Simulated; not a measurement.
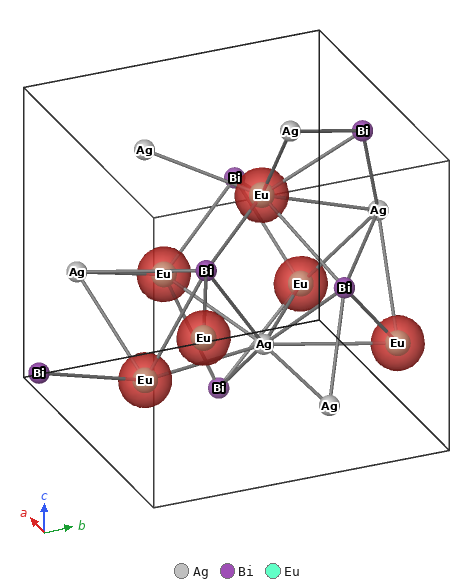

Figure 1: EuAgBi (amorphous cell). Isosurface of the spin density at +1 e/Å³ (red), seen at an oblique angle. Sticks mark near contacts.

Not relaxed (largest force 0.6 eV/Å); no Hubbard U on the f states and no spin–orbit coupling; spin-polarised.

These are results of DFT PBE, scalar-relativistic, plane waves, PAW, not measurements.

```
CELL_PARAMETERS angstrom
8.22674 0.00000 0.00000
0.00000 8.22674 0.00000
0.00000 0.00000 8.22674
ATOMIC_POSITIONS crystal
Ag 0.87812 0.84825 0.73661
Ag 0.32133 0.73568 0.06284
Ag 0.21649 0.85448 0.76002
Ag 0.28284 0.49625 0.33848
Ag 0.71815 0.05603 0.47972
Ag 0.75689 0.30163 0.83482
Bi 0.90455 0.00998 0.05586
Bi 0.71984 0.49417 0.39643
Bi 0.57149 0.95769 0.85373
Bi 0.25090 0.38443 0.94915
Bi 0.03073 0.23356 0.35324
Bi 0.42297 0.83111 0.40434
Eu 0.52849 0.59786 0.72307
Eu 0.37365 0.19888 0.59779
Eu 0.02642 0.83726 0.39071
Eu 0.91960 0.57339 0.05868
Eu 0.03656 0.51351 0.65556
Eu 0.54313 0.21012 0.15421
```

Where is the spin, and how is it ordered?

The largest spin moments sit on Eu: +6.8 μB (×6) in one cell of 18 atoms, with smaller moments on other sites: Bi (up to −0.07 μB): parallel moments (a ferromagnetic arrangement) in this solution. The cell of the calculation (18 atoms) carries 41.8 μB of net spin moment.

The PBE single point behind this (18 atoms in its input) took 1.9 min on 8 threads of Arm Neoverse V1, with a peak memory of 5.3 GiB. Launch command: `dft run input.yaml --threads 8 --pin off --max-ram 14336MiB --backend cpu --events-out ev --progress --plain --runs-dir out`. The host was shared, so the time is rough. The program was a development build.
